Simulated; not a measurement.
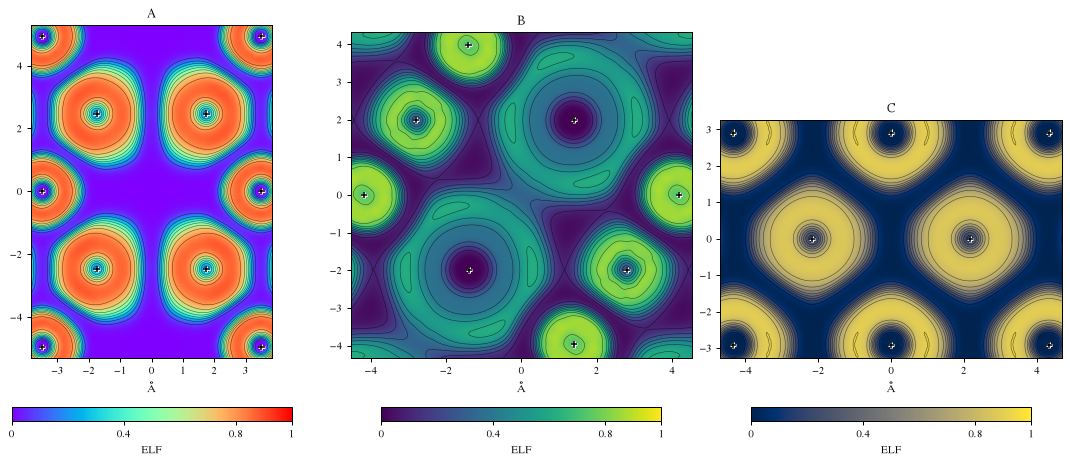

The ELF of 3 systems, each on a plane through atoms (crosses mark nuclei in the plane).

All numbers below come from an electronic-structure code, DFT r2SCAN, scalar-relativistic, plane waves, PAW.

System 1: SrCl$_{2}$, the (110) plane of the conventional cell. Space group Fm-3m.

```cif
data_structure
_symmetry_space_group_name_H-M 'P 1'
_symmetry_Int_Tables_number 1
_cell_length_a 6.9952
_cell_length_b 6.9952
_cell_length_c 6.9952
_cell_angle_alpha 90.000
_cell_angle_beta 90.000
_cell_angle_gamma 90.000
_cell_volume 342.29
loop_
_atom_site_label
_atom_site_type_symbol
_atom_site_fract_x
_atom_site_fract_y
_atom_site_fract_z
_atom_site_occupancy
Sr1 Sr 0.00000 0.00000 0.00000 1
Sr2 Sr 0.50000 0.50000 0.00000 1
Sr3 Sr 0.50000 0.00000 0.50000 1
Sr4 Sr 0.00000 0.50000 0.50000 1
Cl1 Cl 0.25000 0.25000 0.25000 1
Cl2 Cl 0.75000 0.75000 0.25000 1
Cl3 Cl 0.75000 0.25000 0.75000 1
Cl4 Cl 0.25000 0.75000 0.75000 1
Cl5 Cl 0.75000 0.25000 0.25000 1
Cl6 Cl 0.25000 0.75000 0.25000 1
Cl7 Cl 0.25000 0.25000 0.75000 1
Cl8 Cl 0.75000 0.75000 0.75000 1
```

System 2: CsCl, the (11̄0) plane of the conventional cell. Space group P4/mmm; changed on purpose from its base cell (strain +0.0525 x Voigt [0, 0, 1, 0, 0, 0], atoms carried along).

```xyz
2
Lattice="4.1230 0.0000 0.0000 0.0000 4.1230 0.0000 0.0000 0.0000 4.3395" Properties=species:S:1:pos:R:3 pbc="T T T"
Cs    0.0000    0.0000    0.0000
Cl    2.0615    2.0615    2.1697
```

System 3: Ca$_{3}$PbO, the (111) plane of the conventional cell. Space group Cmmm; changed on purpose from its base cell (strain +0.0100 x Voigt [0, 0, 0, 0, 1, 0], atoms carried along).

Which map belongs to which system?

Answer. Panel A is system 1, SrCl$_{2}$: the plane holds Sr and Cl. Sr–Cl (3.03 Å): the ELF peaks at about 0.90 in the valence shell of Cl, 0.8 Å from its nucleus, and drops to about 0.05 between the two atoms (a largely ionic contact). Panel B is system 3, Ca$_{3}$PbO: the plane holds Ca, Pb and O. Ca–O (2.42 Å): the ELF peaks at about 0.80 in the valence shell of O, 0.7 Å from its nucleus, and is about 0.05 at the midpoint: an ionic contact with no shared pair. Panel C is system 2, CsCl: the plane holds Cs and Cl. Cs–Cl (3.63 Å): the ELF is about 0.05 at the midpoint: a largely ionic contact.

Wall time of the runs: r2SCAN cell relaxation (3 atoms), 11 s on one thread of Arm Neoverse V2; r2SCAN single point (2 runs, 2 to 5 atoms), 7.1 to 55 s each on one thread of virtual AMD Turin (Zen 5). Launch command: `dft run input.yaml --threads 1 --pin off --max-ram 2560MiB --backend cpu --events-out ev --progress --plain --runs-dir out`. Each time covers all that its run computed. The hosts were shared, so the times are rough. The program was a development build.
